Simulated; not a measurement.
# Al: what the fields show

```
Al
1.0
     2.70084    0.00000    0.00000
     0.00000    4.67800    0.00000
     0.00000    0.00000    9.10658
Al
8
Cartesian
  2.2430 0.0000 0.0000
  0.8926 2.3390 0.0000
  0.0000 1.5593 2.2766
  1.3504 3.8983 2.2766
  0.4578 0.0000 4.5533
  1.8083 2.3390 4.5533
  1.3504 0.7797 6.8299
  0.0000 3.1187 6.8299
```

Space group C222₁; a structure from a database of computed crystals, not necessarily the ambient phase; changed on purpose from its base cell (mode 4 frozen in at -0.470 Å, equal normal strain along x and y -0.0267); not relaxed (largest force 0.5 eV/Å); computed pressure about 8 GPa in this cell; PAW files of the earlier set (soft_1).

Theory: DFT LDA+D3(BJ), scalar-relativistic, plane waves, PAW.

In a PAW calculation such maps are meaningful between the atoms, not at the nuclei.

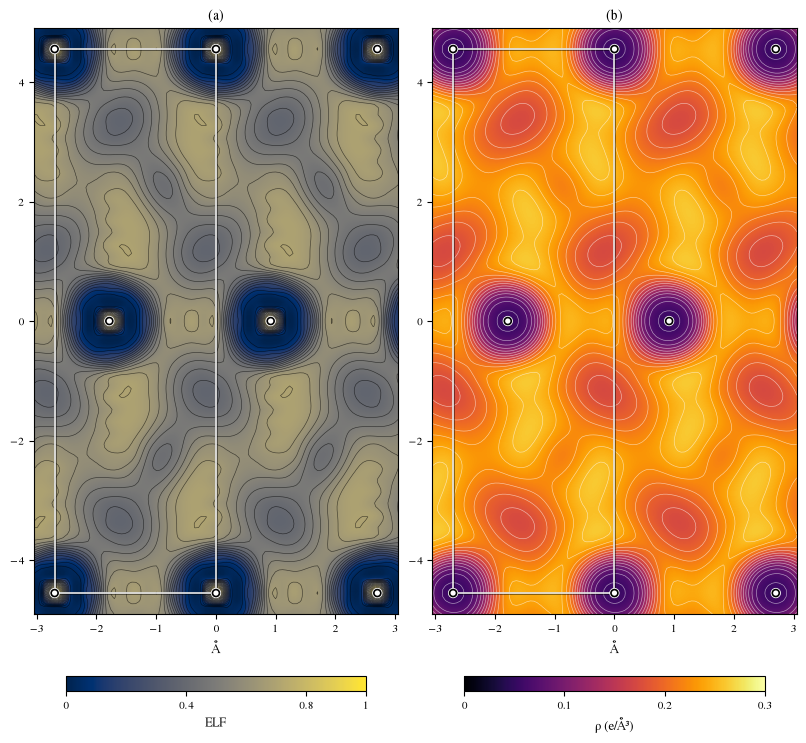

Figure 1. (a) ELF; (b) valence pseudo-density on the (010) plane of the conventional cell. Circles mark the nuclei in the plane (Al).

What do the fields say about this system?

Atoms in the plane: Al.
Atoms just off the plane (Al, 0.8 Å away) can leave unmarked features too.
Al–Al (2.70 Å): ρ is about 0.24 e/Å³ halfway; the ELF peaks at about 0.70 between the atoms.
Between the atoms the lowest density in this plane is 0.17 e/Å³.

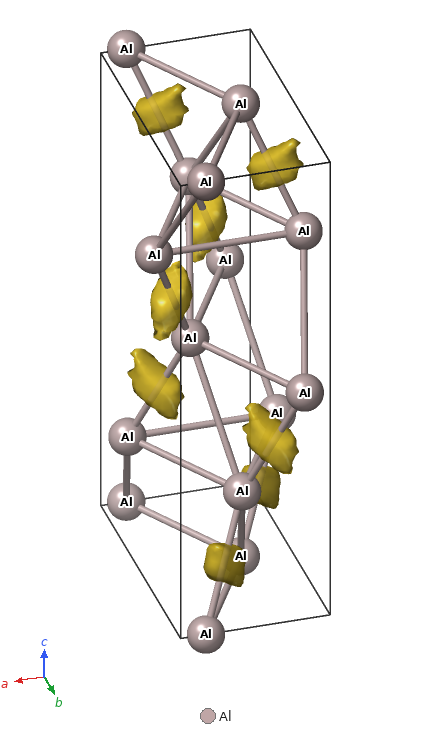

Figure 2. Isosurface of the ELF at 0.7 (yellow), seen at an oblique angle. Core shells and regions of very low density are left out. Sticks mark near contacts.

Identify the bonds, lone pairs and shells in this picture.

The ELF exceeds this value in eight regions between bonded Al–Al atoms, counted in one cell of 8 atoms. Any copies at cell faces, edges or corners count once. Profiles from the grid: Al–Al (2.57 Å): the ELF peaks at about 0.75 between the atoms.

Does the calculation give a band gap?

It has no gap at the Fermi level in this calculation.

The LDA+D3(BJ) single point behind this (4 atoms in its input) took 23 s of wall time on 2 threads of Arm Neoverse N1, with a peak memory of 0.52 GiB. Launch command: `dft run input.yaml --threads 2 --pin off --max-ram 4096MiB --backend cpu --events-out ev --progress --plain --runs-dir out`. The host was shared, and the program was a development build.
